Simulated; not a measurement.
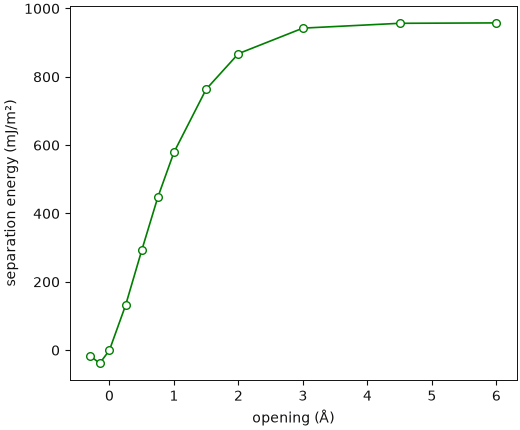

Computed with an electronic-structure code: rigid opening of a crystal across a plane by lengthening cell vector c along the normal, one cut a cell, unrelaxed, by plane-wave density functional theory with PAW datasets, free energies less that of the undisturbed cell; scalar-relativistic. Level: PBEsol, no spin polarisation.

```
          setting                          value
      wave cutoff                         420 eV
           k mesh                        14×16×5
      occupations                       Gaussian
   smearing width                        0.15 eV
          k shift         (0, 0, 0) (mesh steps)
            start                       as given
height of the cut  0 (fraction of cell vector c)
```

Structure:
```yaml
crystal:
  lattice:
    - [-1.59075, 1.59075, -2.91565]
    - [-3.18150, 0.00000, 0.00000]
    - [0.00000, 9.54450, 5.83130]
  atoms:
    - { symbol: Sn, position: [0.00000, 0.00000, 0.87500] }
    - { symbol: Sn, position: [0.50000, 0.75000, 0.12500] }
    - { symbol: Sn, position: [0.00000, 0.50000, 0.37500] }
    - { symbol: Sn, position: [0.50000, 0.25000, 0.62500] }
```

Separation energy against opening for Sn, space group I4/mmm (No. 139).

The energy levels off at about 958 mJ/m², the work of separating the two rigid halves, or 479 mJ/m² for each new face on average. The energy falls towards negative values, so the start isn't a stationary minimum along this path. The separation energy is −16.8 mJ/m² at opening −0.30 Å and 957.8 mJ/m² at 6.00 Å; the lowest computed point is at opening −0.15 Å (−38.5 mJ/m²), and no other minimum shows. The greatest sampled traction is 6.49 GPa. The opening at greatest traction is 0.5 Å.

Caveats: reference crystal is not relaxed.

Cost: 12 of the runs behind this (PBEsol single point; inputs of 4 atoms) took 60 s to 2 min of wall time each (median 72 s), on 2 threads of Arm Neoverse V1 or Intel Xeon Platinum 8375C (Ice Lake). Launch command: `dft run input.yaml --threads 2 --pin off --max-ram 5120MiB --backend cpu --events-out ev --progress --plain --runs-dir out`. The hosts were shared, and the program was a development build.
